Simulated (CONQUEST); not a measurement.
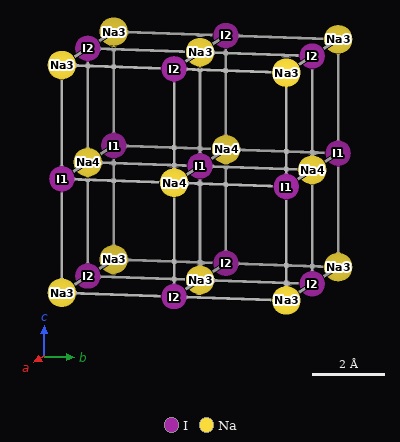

*The structure as given in the input (ball-and-stick view of the cell 2 times as large as that of the calculation, set on its symmetry axes, seen slightly off an axis; atoms are numbered from 1 in the order of the input).*

## Run report: NaI, single-point calculation at one volume of an equation of state

NaI (Fm-3m, 4 atoms in the cell), computed with Kohn-Sham DFT of a periodic cell, PBEsol, PseudoDojo NC PBEsol, no spin polarisation (CONQUEST 1.3).

The structure derives from an entry of the Crystallography Open Database. It belongs to a series of runs on one base structure; here: volume scaled by 1.0.

What the program printed:
```
Simulation cell dimensions:     8.6492 a0 x     8.6492 a0 x    12.2318 a0

      Atomic coordinates (a0)
         Atom         X         Y         Z  Species
            1    0.0000    0.0000    6.1159        1
            2    4.3246    4.3246    0.0000        1
            3    0.0000    0.0000    0.0000        2
            4    4.3246    4.3246    6.1159        2

         Monkhorst-Pack mesh:   6 x   6 x   4 gamma-centred
        This calculation includes non-local pseudopotentials,
         with a maximum core radius of     10.45701571

    Job title: NaI
    Job to be run: static calculation

    Ground state search:
      Support functions represented with PAO basis
      1:1 PAO to SF mapping
      Non-spin-polarised electrons
      Solving for the K matrix using diagonalisation
      Using Fermi-Dirac smearing

    Integration grid size:     48 x   48 x   64

    Integration grid spacing:  0.180 a0 x 0.180 a0 x 0.191 a0

    Number of species:  2
    --------------------------------------------------------
    |   #  mass (au)  Charge (e)  SF Rad (a0)  NSF  Label  |
    --------------------------------------------------------
    |   1    126.900       7.000        6.880   13  I      |
    |   2     22.990       9.000       10.703    9  Na     |
    --------------------------------------------------------
          SCF tolerance:                 0.00000100
          SCF iterations:               100

    LibXC version:  6. 2. 2
    Using the GGA functional Perdew, Burke & Ernzerhof SOL
    Using the GGA functional Perdew, Burke & Ernzerhof SOL

           radial cut-off to be used is taken to be max PAO cut-off radius for this species:    6.503269

           greatest ang. mom. for making density from PAOs:  2

           radial cut-off to be used is taken to be max PAO cut-off radius for this species:   10.457016

           greatest ang. mom. for making density from PAOs:  1
    Minimum blocs/proc is     2304. Maximum blocs/proc is     2304
    set_atom_dens: In set_atomic_density, electrons :      32.000000000000
 matrix_size & matrix_size_padH =           44          44

    Screened ion int: energy:     -93.359707995180 Ha

    new_SC_potl: Starting.  Tolerance:  0.10000E-05

    PulayMixSC: Starting Pulay mixing, A_up =  0.500 A_dn =  0.500
    PulayMixSC: Spin non-polarised calculation.
          Harris-Foulkes Energy            :      -117.328743500617804 Ha
          (TS=0 as O(N) or entropic contribution is negligible)
          DFT Total Energy                 :      -117.321496609061199 Ha
          Total number of electrons        :        32.000000000000277
    PulayMixSC: Pulay iteration     1 residual:              0.12980E-02
          Harris-Foulkes Energy            :      -117.324206593875104 Ha
          (TS=0 as O(N) or entropic contribution is negligible)
          DFT Total Energy                 :      -117.323686059629239 Ha
          Total number of electrons        :        32.000013418912083
    PulayMixSC: Pulay iteration     2 residual:              0.47508E-03
          Harris-Foulkes Energy            :      -117.323816808820055 Ha
          (TS=0 as O(N) or entropic contribution is negligible)
          DFT Total Energy                 :      -117.323816868570901 Ha
          Total number of electrons        :        32.000023988027991
    PulayMixSC: Pulay iteration     3 residual:              0.11436E-03
          Harris-Foulkes Energy            :      -117.323820330663324 Ha
          (TS=0 as O(N) or entropic contribution is negligible)
          DFT Total Energy                 :      -117.323821333379158 Ha
          Total number of electrons        :        32.000028271207505
    PulayMixSC: Pulay iteration     4 residual:              0.27561E-04
          Harris-Foulkes Energy            :      -117.323821458577711 Ha
          (TS=0 as O(N) or entropic contribution is negligible)
          DFT Total Energy                 :      -117.323821460068075 Ha
          Total number of electrons        :        32.000029674393282
    PulayMixSC: Pulay iteration     5 residual:              0.76629E-06
    PulayMixSC: Reached SCF tolerance of  0.76629E-06 after      5 iterations
      | Number of electrons      =        32.000030
      |* band energy as 2Tr[K.H] =       -27.262635771450604 Ha
      |  screened ion-ion energy =       -93.359707995180059 Ha
      |  Ha correction           =         0.696038863639864 Ha
      |  XC correction           =         2.602482706741785 Ha
      |* Harris-Foulkes energy   =      -117.323821458577711 Ha
      |* DFT total energy        =      -117.323821460068075 Ha
      |  estimated accuracy      =         0.000000001490363 Ha

    force: Forces on atoms (Ha/a0)
    force:  Atom   X              Y              Z
    force:     1   0.0000000000   0.0000000000  -0.0000000000
    force:     2  -0.0000000000   0.0000000000   0.0000000000
    force:     3   0.0000000000  -0.0000000000  -0.0000000000
    force:     4  -0.0000000000  -0.0000000000  -0.0000000000

    force: Maximum force :        0.00000000(Ha/a0) on atom         4 in z direction
    force: Force Residual:        0.00000000 Ha/a0
    force: Total stress:          0.48726165     0.00000000    -0.00000000 GPa
                             0.00000000     0.48726165    -0.00000000
                            -0.00000000    -0.00000000     0.52517003
    force: Average pressure:     -0.49989778 GPa

    force: Finished force
    get_E_and_F: Change in energy during last step of electronic optimisation: -0.11279E-05

    BIBLIOGRAPHY: Please consider citing the following references in the conquest.bib file

    CONQUEST:         Bowler2002pt, Miyazaki2004, Nakata2020
    Basis:            Bowler2019
    DM:               Bowler:2006xr
    Pseudopotentials: Hamann2013, Bowler2019
    XC references from LibXC:
```

File coords.dat:
```
    8.6492023441     0.0000000000     0.0000000000
    0.0000000000     8.6492023441     0.0000000000
    0.0000000000     0.0000000000    12.2318192595
4
  0.0000000000   0.0000000000   0.5000000000 1 T T T
  0.5000000000   0.5000000000   0.0000000000 1 T T T
  0.0000000000   0.0000000000   0.0000000000 2 T T T
  0.5000000000   0.5000000000   0.5000000000 2 T T T
```

The run was set up as follows.

The input:
```
IO.Title NaI
IO.Coordinates coords.dat
IO.FractionalAtomicCoords T
IO.Iprint 2
IO.Iprint_init 1
General.NumberOfSpecies 2
General.PseudopotentialType hamann
AtomMove.TypeOfRun static
AtomMove.FullStress T
Grid.PointsAlongX 48
Grid.PointsAlongY 48
Grid.PointsAlongZ 64
DM.SolutionMethod diagon
Diag.MPMesh T
Diag.GammaCentred T
Diag.MPMeshX 6
Diag.MPMeshY 6
Diag.MPMeshZ 4
Diag.kT 0.00183747
minE.SCTolerance 1e-6
SC.MaxIters 100
IO.AtomChargeOutput T
%block ChemicalSpeciesLabel
1 126.900 I
2 22.990 Na
%endblock
```

Run as:
```bash
OMP_NUM_THREADS=1 Conquest
```

Key numbers:

```csv
quantity,value
outcome,converged
space group (tolerance 0.01 Å),Fm-3m (225)
electrons treated,32
free energy,−3192.5438 eV
Fermi energy,−3.695 eV
gap on the k-point mesh,3.62 eV
pressure,−0.50 GPa
largest force (length of the vector),under 0.001 eV/Å
hardware,"1 thread of Intel Xeon (Sapphire Rapids), 32 GiB of memory available, shared host"
wall time,36 s
peak memory,0.79 GiB
```
